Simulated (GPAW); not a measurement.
System: Nb (space group Im-3m).

Method: PAW DFT in plane waves, on a grid or in atomic orbitals, no spin polarisation; energies at scaled volumes of the given cell, shape and fractions fixed, counted from the fit's minimum, third-order Birch-Murnaghan fit (GPAW 26.7.0). All runs: no spin polarisation.

```csv
setting,value
k mesh,11×11×11
occupations,Fermi–Dirac
smearing width,0.05 eV
wave cutoff,600 eV
```

Settings that differ: r2SCAN: potentials GPAW-PAW-data-sets-(gpaw-data-1.2.1); PBEsol: potentials PAW-data-sets-made-by gpaw-setup-for-the-functional.

What does the calculation give for the pressure against volume, with one curve for each functional? The cases: r2SCAN; PBEsol.

The fitted equilibrium volumes, smallest first, are PBEsol 17.523, r2SCAN 18.091 Å³/atom. The fitted bulk moduli, smallest first, are PBEsol 181.4, r2SCAN 181.5 GPa. For r2SCAN, the pressure falls from 8.31 GPa at volume 17.32 Å³/atom to −12.03 GPa at 19.53 Å³/atom, and changes sign near 18.09 Å³/atom. For PBEsol, the pressure falls from 2.03 GPa at volume 17.32 Å³/atom to −16.43 GPa at 19.53 Å³/atom, and changes sign near 17.52 Å³/atom.

r2SCAN:
```tsv
volume (Å³/atom)	pressure (GPa)
17.32	8.31
17.69	4.14
18.06	0.28
18.43	-3.27
18.80	-6.49
19.17	-9.40
19.53	-12.03
```

PBEsol:
```tsv
volume (Å³/atom)	pressure (GPa)
17.32	2.03
17.69	-1.76
18.06	-5.25
18.43	-8.45
18.80	-11.38
19.17	-14.03
19.53	-16.43
```

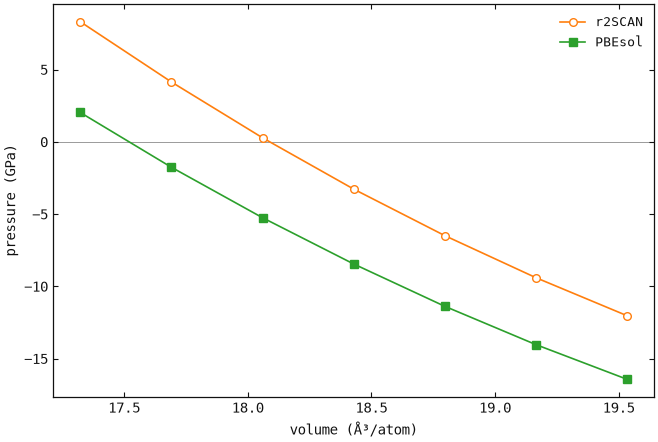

Note: the fit and the printed pressures may not fully agree, or the minimum may lie near the end of the range (r2SCAN).

Wall times: PBEsol equation of state, 66 s on one thread of Arm Neoverse V2; r2SCAN equation of state, 7.3 min on one thread of Arm Neoverse N1. The times give a sense of scale, and aren't a controlled comparison. The hosts were shared, so the times are rough.
